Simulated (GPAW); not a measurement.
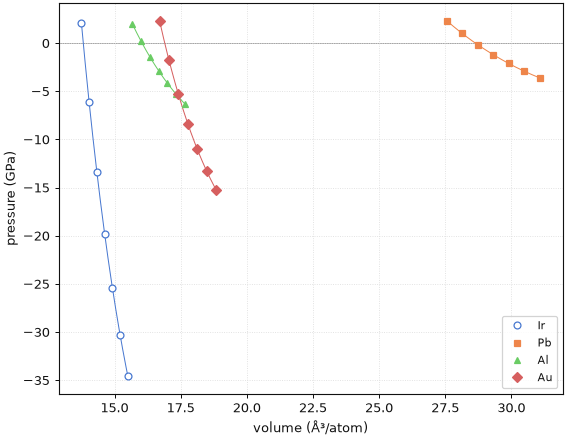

Method: PAW DFT in plane waves, on a grid or in atomic orbitals, no spin polarisation; energies at scaled volumes of the given cell, shape and fractions fixed, counted from the fit's minimum, third-order Birch-Murnaghan fit (GPAW 26.7.0). Level: LDA.

| setting | value |
| --- | --- |
| occupations | Fermi–Dirac |
| smearing width | 0.05 eV |
| potentials | GPAW PAW data sets (gpaw data 1.2.1) |
| wave cutoff | 600 eV |

**Figure.** Pressure against volume, with one curve for each element, for Al, Au, Ir and Pb (all in space group P6_3/mmc (No. 194)).

Settings that differ: Ir: k mesh 9×9×5; Pb: k mesh 7×7×4; Al: k mesh 11×11×6; Au: k mesh 9×9×5.

The fitted equilibrium volumes, smallest first, are Ir 13.827, Al 16.044, Au 16.904, Pb 28.646 Å³/atom. The fitted bulk moduli, smallest first, are Pb 54.8, Al 81.8, Au 192.6, Ir 402.0 GPa. For Ir, the pressure falls from 2.08 GPa at volume 13.75 Å³/atom to −34.58 GPa at 15.50 Å³/atom, and changes sign near 13.82 Å³/atom. For Pb, the pressure falls from 2.34 GPa at volume 27.55 Å³/atom to −3.61 GPa at 31.07 Å³/atom, and changes sign near 28.65 Å³/atom. For Al, the pressure falls from 2.03 GPa at volume 15.67 Å³/atom to −6.34 GPa at 17.67 Å³/atom, and changes sign near 16.05 Å³/atom.

Caveats: spin-orbit coupling left out, heavy elements (Pb, Au); shape and atomic fractions are frozen while scaling, which makes layered, chain and framework solids too stiff.

Time and hardware: 4 timed runs behind this (LDA equation of state; inputs of 2 atoms) needed 69 s to 2.5 min of wall time each, on one thread of Arm Neoverse V1 or Arm Neoverse V2. The hosts were shared, so the times are rough.
